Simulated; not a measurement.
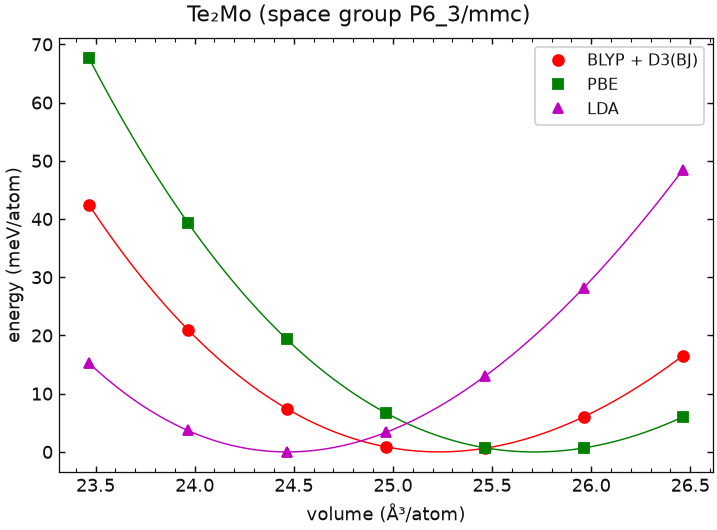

The figure shows the energy against volume, with one curve for each functional, for Te₂Mo (space group P6_3/mmc).

Calculation: plane-wave DFT, no spin polarisation; energies at scaled volumes of the given cell, shape and fractions fixed, counted from the fit's minimum, third-order Birch-Murnaghan fit. All runs: no spin polarisation.

k mesh 9×9×2; occupations Fermi–Dirac; smearing width 0.05 eV.

Settings that differ: BLYP + D3(BJ): density cutoff 1680 eV, wave cutoff 420 eV, potentials built-in PAW; PBE: density cutoff 4480 eV, wave cutoff 1120 eV, potentials PseudoDojo standard; LDA: density cutoff 9000 eV, wave cutoff 1800 eV, potentials JTH-PAW-LDA.

Order the curves by fitted equilibrium volume, smallest first.

LDA 24.467, BLYP + D3(BJ) 25.232, PBE 25.714 Å³/atom.

Order the curves by fitted bulk modulus, smallest first.

PBE 93.2, BLYP + D3(BJ) 96.3, LDA 110.5 GPa.

Keep in mind: the functional was run on potentials made for another functional (BLYP + D3(BJ)); the atomic fractions, and in a volume scan the shape, are frozen while scaling, which makes layered, chain and framework solids too stiff.

Cost: 24 timed runs behind this (inputs of 6 atoms) took 5.4 s to 7.1 min of wall time each (median 26 s), on 2 threads of Arm Neoverse V1 or Intel Xeon at 2.5 GHz (Skylake/Cascade Lake). The hosts were shared with other jobs. The program was a development build.
